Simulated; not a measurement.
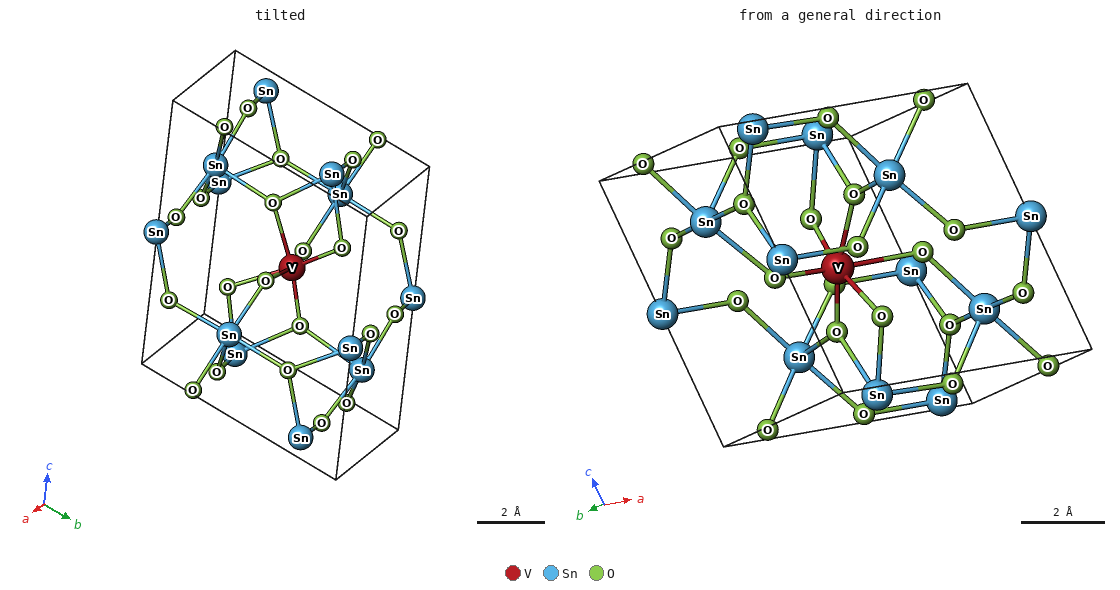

The crystal in a ball-and-stick representation, seen slightly off an axis and from a general direction. Lines trace the edges of the supercell. The host is SnO2, in a cell of 24 sites, and the cell carries a charge of +1.

Question: Which defect is modelled here, and what are its neighbours?

Answer: Vanadium on a tin site (a substitutional impurity). It is bonded to six O in a distorted octahedral arrangement at about 1.8 to 2.2 Å.

The numbers come from DFT PBE, scalar-relativistic, plane waves, PAW, using E_cut = 420 eV, a 3×3×3 grid in reciprocal space, Gaussian smearing of 0.01 eV, collinear spins.

Question: Is there a net moment in the defective cell?

Answer: No net moment in this solution.

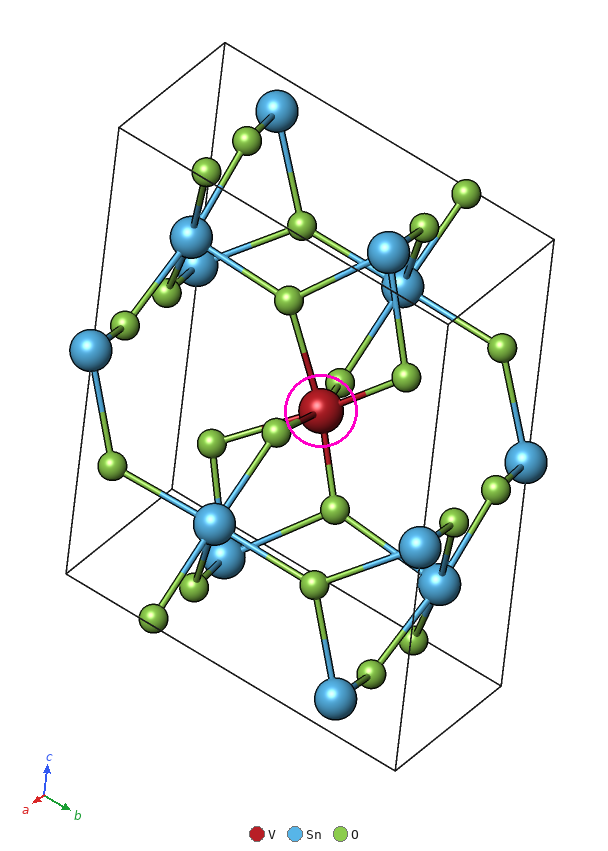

The same cell with a ring at the defect's site.

The atoms were relaxed in the host's cell with DFT PBE, scalar-relativistic, plane waves, PAW.

Cost: the PBE relaxation behind this (24 atoms in its input) needed 2.2 min of wall time on 4 threads of Arm Neoverse V1, with a peak memory of 1.6 GiB. The machine was shared with other jobs. The program was a development build.
